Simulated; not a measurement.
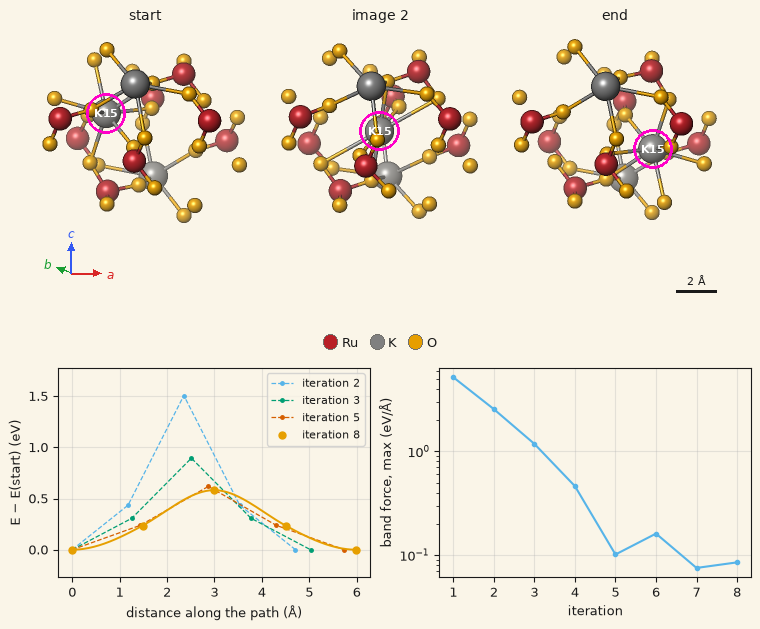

NEB run on a defect cell of composition K₃Ru₄O₁₆ with a K vacancy (23 atoms in the cell). Images are numbered from 0 (start) to 4 (end). The plot follows the band through its iterations. The picture is a ball-and-stick view of the atoms within 5.1 Å of the middle of the path, seen slightly off an axis. The moving atom is ringed, with any periodic copies. Bonds to atoms that aren't drawn are left out.

All numbers below come from DFT, PAW plane waves, LDA. Settings: plane-wave cutoff 420 eV; k-point mesh 3 × 3 × 2; Fermi-Dirac smearing 0.1 eV; 3 movable images; climbing image; force threshold 0.1 eV/Å; iteration limit 40.

**Judge this run.**

The run is converged, with reservations. The band converged in 8 iterations. The largest component of the band force went from 5.2 to 0.085 eV/Å. The climbing image converged on the top of the path. Its curvatures weren't checked. The force threshold of 0.1 eV/Å is loose, so the barrier is approximate. The first iteration put the highest image at 3.48 eV. The barrier is about 0.58 eV in both directions, with image 2 at the top; the ends have the same energy.

Limits of the set-up: the cell has an odd number of electrons but was run without spin polarisation; the periodic images lie only 7.6 Å apart, so the values are limited by the cell's size.

Cost: 8.7 min on 4 threads of Intel(R) Xeon(R) Platinum 8375C CPU @ 2.90GHz (Ice Lake) (shared host), peak memory 2.2 GiB.
